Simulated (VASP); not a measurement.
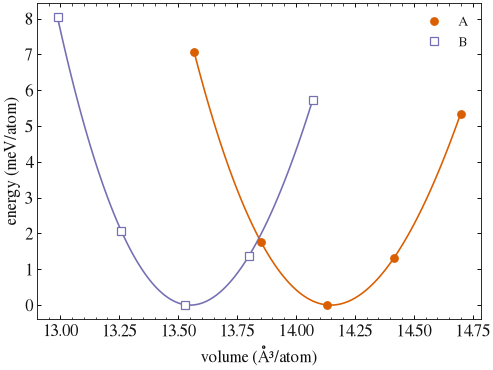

Plotted: energy against volume, with one curve for each functional, for Zn (space group Fm-3m). The labels are replaced by letters. In alphabetical order the cases are: LDA; PBEsol.

Method: plane-wave DFT, no spin polarisation; energies at scaled volumes of the given cell, shape and fractions fixed, counted from the fit's minimum, third-order Birch-Murnaghan fit (VASP 6.6.1). All runs: no spin polarisation.

k mesh 10×10×10; occupations Fermi–Dirac; smearing width 0.05 eV; wave cutoff 520 eV.

> Which letter stands for which functional?

A: PBEsol; B: LDA.

Run times: 12 timed runs behind this took 4.6 to 25 s of wall time each (median 4.9 s), on one MPI rank of Intel Xeon Platinum 8259CL (Skylake/Cascade Lake). The hosts were shared with other jobs.
